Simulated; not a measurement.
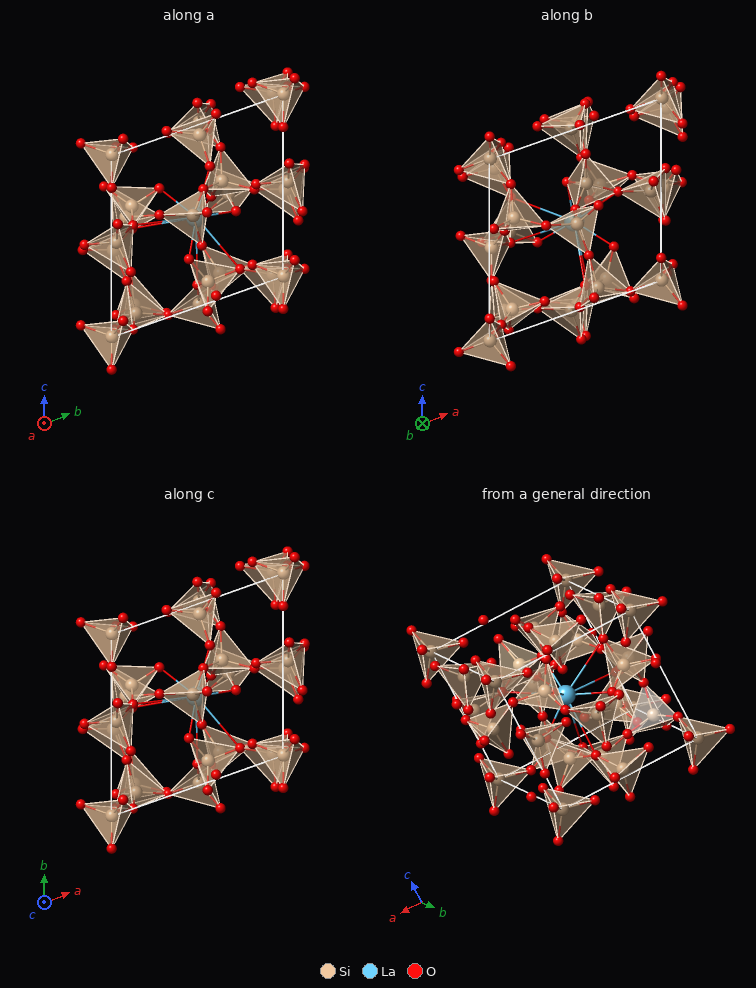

The image is a polyhedral drawing of a crystal, viewed along the a axis, along the b axis, along the c axis and from a general direction. Atoms at the boundary of the simulation cell (the box) are drawn once for each face, edge or corner they touch. A few atoms beyond the faces are included.

Counted as bonded: La–O up to 3.55 Å, O–Si up to 2.05 Å (cut-off distances).

The composition is LaSi$_{15}$O$_{32}$.

**Give the coordination environment of Si.**

Four O in a tetrahedral arrangement.

**How far does the bonding extend?**

The bonds build a three-dimensional framework.

**Which polyhedra are drawn, and how are they linked?**

The polyhedra are SiO4 tetrahedra; they share corners.

Provenance: a structure as deposited in the Crystallography Open Database, repeated into a supercell with a point defect put in. The atoms were relaxed in a fixed cell with DFT, PBE, plane-wave PAW, scalar-relativistic.

Timing: the run behind this (48 atoms in its input) needed 9.7 min (wall time) on one thread of Arm Neoverse V2. Launch command: `dft run input.yaml --threads 1 --pin off --max-ram 3072MiB --backend cpu --events-out ev --progress --plain --runs-dir out`. The host was shared, and the program was a development build.
